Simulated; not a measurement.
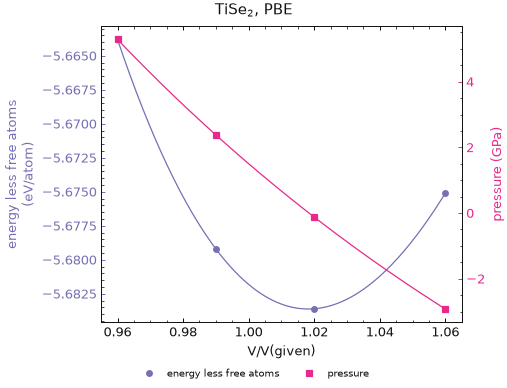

Computed with an electronic-structure code: periodic Kohn-Sham DFT of a crystal at fixed atoms, scaled to the stated factor times the given cell; pressure positive in compression, energy less spherical unpolarised free atoms. Level: PBE.

| setting | value |
| --- | --- |
| method | all-electron LAPW |
| relativity | scalar |
| k mesh | 12×12×6 |
| occupations | Fermi–Dirac |
| smearing width | 0.03 eV |
| basis error target | 1 (meV/atom) |
| nucleus | Gaussian |

Cell as given: a = 3.536 Å, b = 3.536 Å, c = 6.004 Å, α = 90.00°, β = 90.00°, γ = 120.00°; 3 atoms.

**Figure.** Energy less free atoms and pressure against V/V(given) for TiSe₂, space group P-3m1 (No. 164).

V(given) is 21.67 Å³/atom.

The energy less free atoms is −5.6638 eV/atom at V/V(given) 0.96 and −5.6751 eV/atom at 1.06; the lowest computed point is at V/V(given) 1.02 (−5.6836 eV/atom), and no other minimum shows among the points. The pressure falls from 5.286 GPa at V/V(given) 0.96 to −2.922 GPa at 1.06, and changes sign near 1.02.

Limits of the calculation: the atomic fractions, and in a volume scan the shape, are frozen while scaling, which makes layered, chain and framework solids too stiff.

Input of one of the runs behind the figure:
```
crystal:
  lattice:
    - [3.5594197196, 0.0, 0.0]
    - [-1.7797098598, 3.0825478999, 0.0]
    - [0.0, 0.0, 6.0437627482]
  atoms:
    - { symbol: Ti, position: [0.0, 0.0, 0.0] }
    - { symbol: Se, position: [0.3333333333, 0.6666666667, 0.2552] }
    - { symbol: Se, position: [0.6666666667, 0.3333333333, 0.7448] }
kpoints:
  mp_grid: { grid: [12, 12, 6] }
  band_path:
    path:
      - [0.0, 0.0, 0.0]
      - [0.5, 0.0, 0.0]
      - [0.3333333333, 0.3333333333, 0.0]
      - [0.0, 0.0, 0.0]
      - [0.0, 0.0, 0.5]
      - [0.5, 0.0, 0.5]
      - [0.3333333333, 0.3333333333, 0.5]
      - [0.0, 0.0, 0.5]
      - [0.5, 0.0, 0.5]
    npoints: 5
scf:
  occupations: { method: fermi_dirac, width: 0.03 }
hamiltonian:
  xc: pbe
  pseudopotentials: { kind: all_electron, lapw: { basis_error: 0.001 } }
output:
  forces: true
  stress: true
  eigenvalues: true
```

Command:
```bash
dft run input.yaml --threads 1 --pin off --max-ram 6144MiB --backend cpu --events-out ev --progress --plain --runs-dir out
```

Run times: 4 timed runs behind this (inputs of 3 atoms) took 66 to 82 s of wall time each, on one thread of Arm Neoverse V1. The hosts were shared, so the times are rough. The program was a development build.
